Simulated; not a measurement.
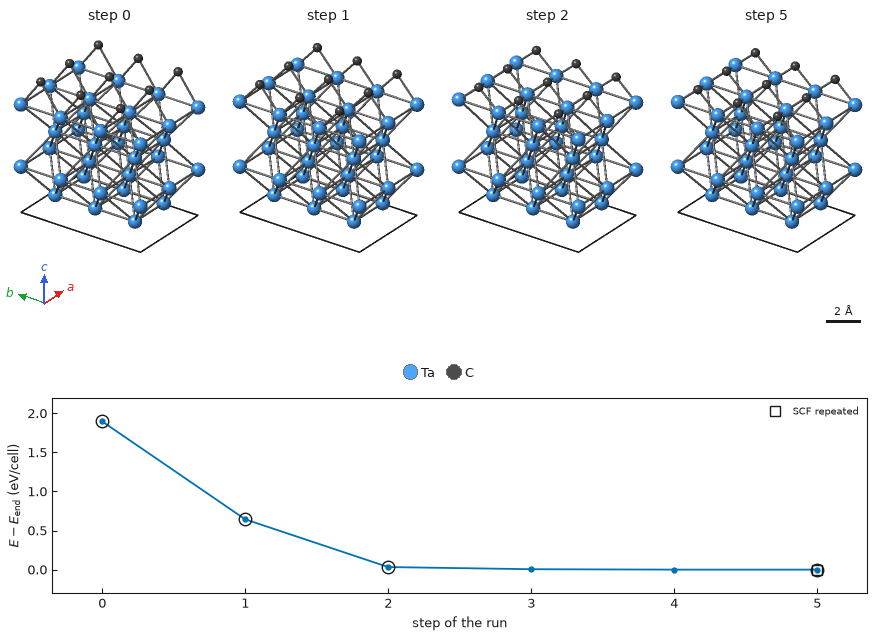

Frames of a constrained relaxation of a slab of composition Ta4C (cut from the Fm-3m phase), marked on the history of the run. Style: ball-and-stick. Shown: the 2 × 3 repeat of the cell, outlined in the plane, without the vacuum, from a free direction.

Case: C put at a bridge Ta-Ta site. The slab is the (1 0 0) face of Ta with C on it. 2 atoms are held fixed.

These are results of an electronic-structure code, DFT PBEsol, scalar-relativistic, plane waves, PAW, not measurements.

The input:
```yaml
crystal:
  lattice:
    - [2.9525883348, 0.0, 0.0]
    - [0.0, 2.9525883348, 0.0]
    - [0.0, 0.0, 25.2633857008]
  atoms:
    - { symbol: Ta, position: [0.5, 0.5, 0.3364552994] }
    - { symbol: Ta, position: [0.0, 0.0, 0.4190964489] }
    - { symbol: Ta, position: [0.5, 0.5, 0.5065613038] }
    - { symbol: Ta, position: [0.0, 0.0, 0.585864131] }
    - { symbol: C, position: [0.0, 0.5, 0.6642384243] }
basis:
  ecutwfc: 420
kpoints:
  mp_grid: { grid: [10, 10, 1] }
hamiltonian:
  xc: pbesol
scf:
  occupations: { method: gaussian, width: 0.1 }
output:
  forces: true
  eigenvalues: true
  write_density: true
  write_potential: true
  elf: true
  volumetric_format: npy
relax:
  adjacent_minimum: "off"
  f_tol: 0.03
  max_steps: 70
  constraints: [{ sites: [0, 1] }]
efield:
  axis: 3
  dipole_correction: true
  ramp_width: 0.04
```

Launched with:
```bash
dft run input.yaml --threads 2 --pin off --max-ram 5120MiB --backend cpu --events-out ev --progress --plain --runs-dir out
```

> What happens along the run?

After 4 accepted moves (5 points after the start) the energy has fallen by 1.896 eV per cell of the calculation. The largest force component left free by the constraints goes from 3.9 to 0.018 eV/Å. 1 step only repeated the SCF at the same geometry. C5 moves most: 0.52 Å along the normal (−c). By element the largest moves are C 0.52 Å, Ta 0.17 Å. The cell doesn't change. Among the contacts that change: Ta4–C5 2.470 → 1.956 Å, Ta3–Ta4 2.894 → 3.048 Å, Ta2–Ta3 3.040 → 3.007 Å. Bond angles that change, for instance: Ta4–C5–Ta4 73.4° → 98.0°. From step 0 to 1: Ta4 moves most (0.20 Å), energy −1.252 eV per cell of the calculation. From step 1 to 2: C5 moves most (0.19 Å), energy −0.611 eV per cell of the calculation. From step 2 to 5: Ta and C atoms move most (0.16 Å), energy −32.8 meV per cell of the calculation.

Limits of the set-up: the periodic images lie only 3.0 Å apart, so the values are limited by the cell's size.

Run time: the PBEsol relaxation behind this (5 atoms in its input) took 40 s of wall time on 2 threads of Intel Xeon 6975P-C (Granite Rapids), with a peak memory of 0.62 GiB. The host was shared, so the time is rough. The program was a development build.
